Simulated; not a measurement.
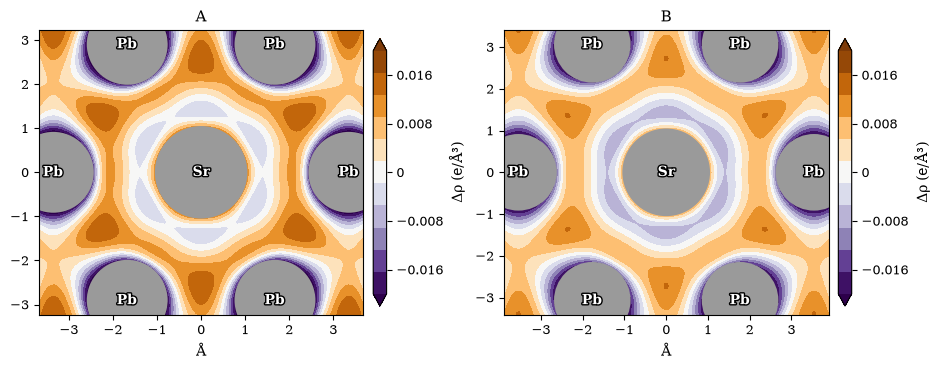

SrPb3: deformation density on the (111) plane of the conventional cell at two volumes, with the same fractional coordinates and one colour scale. Grey discs cover the cores.

Space group Pm-3m. The cell comes from a database of computed structures, not from a measurement.

Theory: DFT PBE, scalar-relativistic, plane waves, PAW.

> How do the two volumes compare, and how does the bonding charge respond?

B is the larger cell: A has 85 % of the volume of B.
- From B to A, Pb–Pb goes from 3.54 to 3.35 Å, and Δρ at its midpoint from +0.011 to +0.014 e/Å³.
- From B to A, Pb–Sr goes from 3.54 to 3.35 Å, and Δρ at its midpoint from +0.001 to +0.003 e/Å³.
- The pressure is 1 GPa in B and 10 GPa in A.
- The rearranged charge is 0.12 e an atom in B and 0.12 e in A.

Cost: of two timed runs behind this (inputs of 4 atoms), the shorter took 36 s of wall time and the longer 38 s, on one thread of Arm Neoverse N1. The hosts were shared, so the times are rough. The program was a development build.
